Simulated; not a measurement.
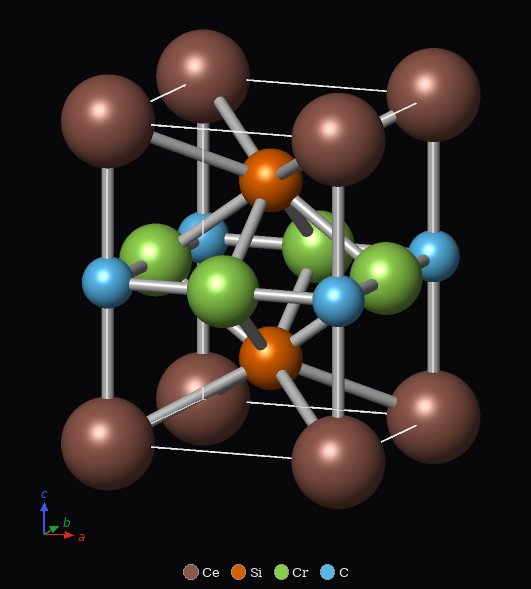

Ball-and-stick drawing of the structure, looking slightly off an axis. The wireframe shows the simulation cell.

```xyz
6
Lattice="3.9806 0.0000 0.0000 0.0000 3.9806 0.0000 0.0000 0.0000 5.2430" Properties=species:S:1:pos:R:3 pbc="T T T"
Ce    0.0000    0.0000    0.0000
Si    1.9903    1.9903    1.1744
Si    1.9903    1.9903    4.0686
Cr    0.0000    1.9903    2.6215
Cr    1.9903    0.0000    2.6215
C     0.0000    0.0000    2.6215
```

Run with DFT, PAW plane waves, PBE and these settings: a kinetic-energy cutoff of 420 eV, a 6×6×5 grid in reciprocal space, Fermi-Dirac smearing of 0.1 eV, no spin polarisation (a spin-restricted run, not always the ground state).

Q: Give the Bader charge of each element.

A: Ce +1.39 e; Cr +0.65 e; Si -0.64 e; C -1.39 e.

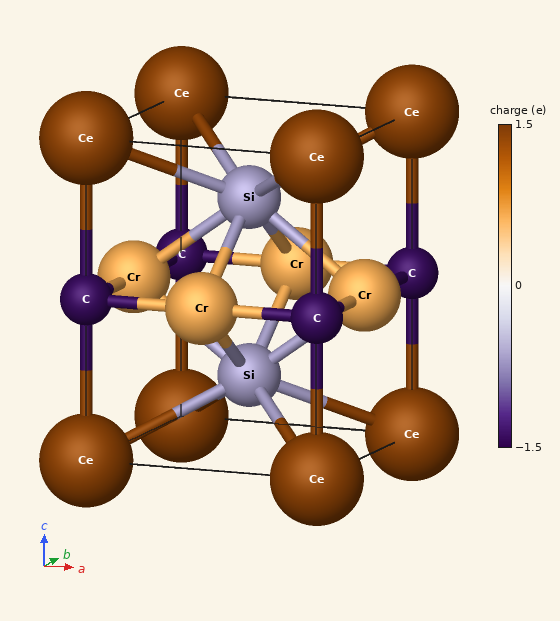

The atoms coloured by those charges.

Origin: a structure as deposited in the Crystallography Open Database, scaled to 97.5 % of the listed volume; unrelaxed. It was run through an electronic-structure code as a DFT input.

Timing: the run behind this (6 atoms in its input) took 1.9 min (wall time) on one thread (processor not recorded). The program was a development build.
